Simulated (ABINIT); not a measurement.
Consider W.

Input

```
# Datasets: ground state, then fixed potential
ndtset 2

# Pseudopotentials
pp_dirpath "./"
pseudos "W.GGA_PBE-JTH.xml"

# Structure
acell 3*1.0
rprim
     5.3094916828     0.0000000000     0.0000000000
     0.0000000000     9.1913822058     0.0000000000
     0.0000000000     0.0000000000     9.3044350712
ntypat 1
znucl 74
natom 4
typat 1 1 1 1
xred
     0.7931720000     0.9368430000     0.7500000000
     0.2068280000     0.4368430000     0.7500000000
     0.2068280000     0.0631570000     0.2500000000
     0.7931720000     0.5631570000     0.2500000000
chkprim 0
chksymtnons 0
tolsym 1.0e-6

# Plane-wave basis
ecut 435.382180 eV
pawecutdg 32.0
pawxcdev 0

# Exchange and correlation
ixc -116133

# Bands and occupations
occopt 3
tsmear 0.00183747

# SCF cycle
nstep 100

# Output
iomode 3
prtwf 0
prteig 0
prtebands 0
enunit 1
prtden1 1
prtvha1 1
prtvclmb1 1
prtpot1 1

# Dataset 1
kptopt1 1
ngkpt1 9 6 6
nshiftk1 1
shiftk1 0.0 0.0 0.0
nband1 34
tolvrs1 1.0e-9

# Dataset 2: bands along G-X-S-Y-G-Z-U-R-T-Z
iscf2 -2
getden2 1
nband2 40
nbdbuf2 4
tolwfr2 1.0e-11
kptopt2 -9
ndivsm2 5
prteig2 1
prtvol2 -3
kptbounds2
     0.0000000000     0.0000000000     0.0000000000
     0.5000000000     0.0000000000     0.0000000000
     0.5000000000     0.5000000000     0.0000000000
     0.0000000000     0.5000000000     0.0000000000
     0.0000000000     0.0000000000     0.0000000000
     0.0000000000     0.0000000000     0.5000000000
     0.5000000000     0.0000000000     0.5000000000
     0.5000000000     0.5000000000     0.5000000000
     0.0000000000     0.5000000000     0.5000000000
     0.0000000000     0.0000000000     0.5000000000
```

Launched as:

```sh
abinit run.abi > log 2>&1
```

Below, planes, directions and counts refer to the conventional cell (a = 2.81 Å, b = 4.86 Å, c = 4.92 Å, α = 90.00°, β = 90.00°, γ = 90.00°).

Space group Pbcm; a cell that goes back to a database of computed crystals (as listed there, or changed since), not necessarily the ambient phase; computed pressure about −11 GPa in this cell.

The calculation used ABINIT, Kohn-Sham DFT of a periodic cell, PBEsol, JTH PAW PBE v2.0.

What will maps of the valence pseudo-density show?

W–W (2.70 Å): the density is about 0.45 e/Å³ at the midpoint.
W–W (2.81 Å): the density is about 0.38 e/Å³ at the midpoint.
W–W (2.94 Å): the density is about 0.31 e/Å³ at the midpoint.

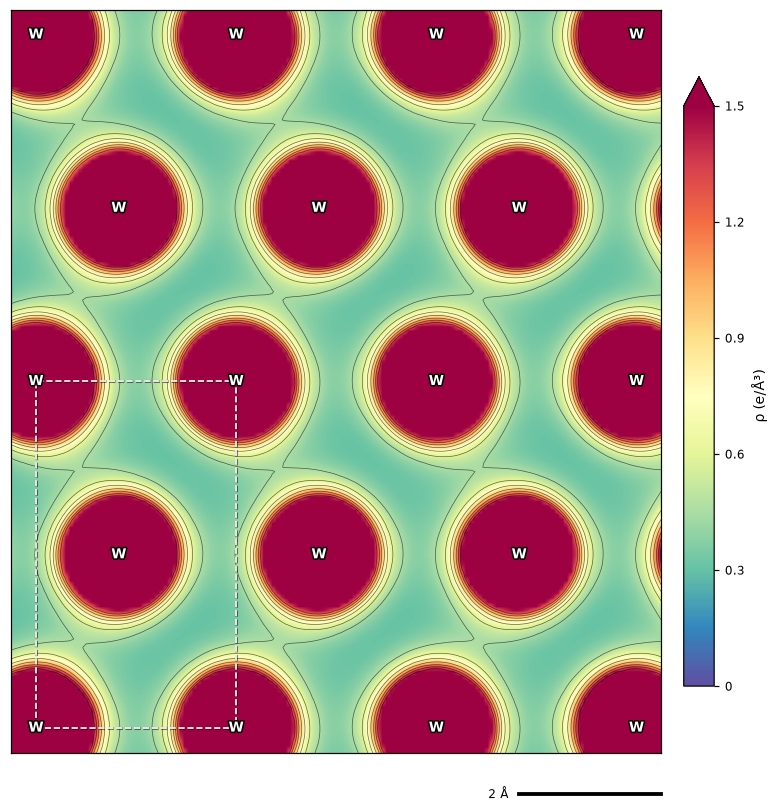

Computed valence pseudo-density on the (001) plane of the conventional cell. 

Core electrons are frozen (PAW), and the valence fields are smoothed inside the atomic spheres.

Time and hardware: the PBEsol band structure behind this (4 atoms in its input) took 3.8 min of wall time on one thread of Arm Neoverse V1. The host was shared with other jobs.
